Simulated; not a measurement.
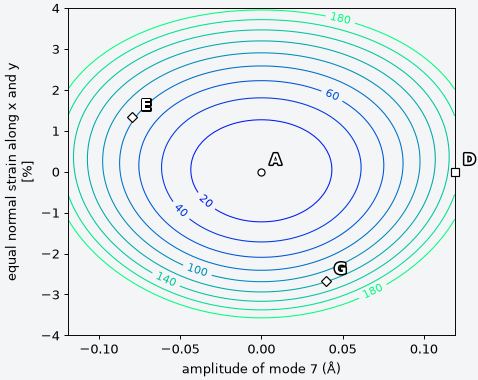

Si2Mo (I4/mmm, No. 139; 3 atoms in the cell). 
- The energy is mapped over a normal mode and a strain (zone-centre modes of the 3-atom cell of this scan) (x along [1 0 0], y along [0 1 0], z along [0 0 1] of the conventional cell).
- Coordinates scanned: (1) amplitude of mode 7 (320 cm⁻¹), largest displacement in the unstrained cell; (2) equal normal strain along x and y.
- Nothing is relaxed (the pattern is fixed in fractional coordinates).
- Grid: 7 × 7 points; 28 points were computed and 21 follow by symmetry.
- Points are written as (first, second).
- Energies are in meV per cell, from the lowest grid point.
- These are results of an electronic-structure code, DFT PBE, scalar-relativistic, plane waves, PAW, not measurements. Settings: cutoff 420 eV, k-mesh 18×18×18, gaussian smearing 0.15 eV, no spin polarisation.

Drawn: contour lines labelled in meV (none above 180), lettered points. Between grid points the surface is interpolated.

### Is D the lowest point of the computed grid?

No. D lies 150 meV above the lowest grid point, which is at (0.000 Å, 0.00 %).

### What kind of point is each of A, E, G: minimum, saddle, maximum or slope?

A: minimum; E: on a slope; G: on a slope. (In these two coordinates alone; a stationary point may lie a little off the grid point.)

PAW datasets: the set soft_1.

Cost: the run behind this (3 atoms in its input) took 9.1 min of wall time on 2 threads of Arm Neoverse V2. Launch command: `dft run input.yaml --threads 2 --pin off --max-ram 4096MiB --backend cpu --events-out ev --progress --plain --runs-dir out`. The host was shared, so the time is rough. The program was a development build.
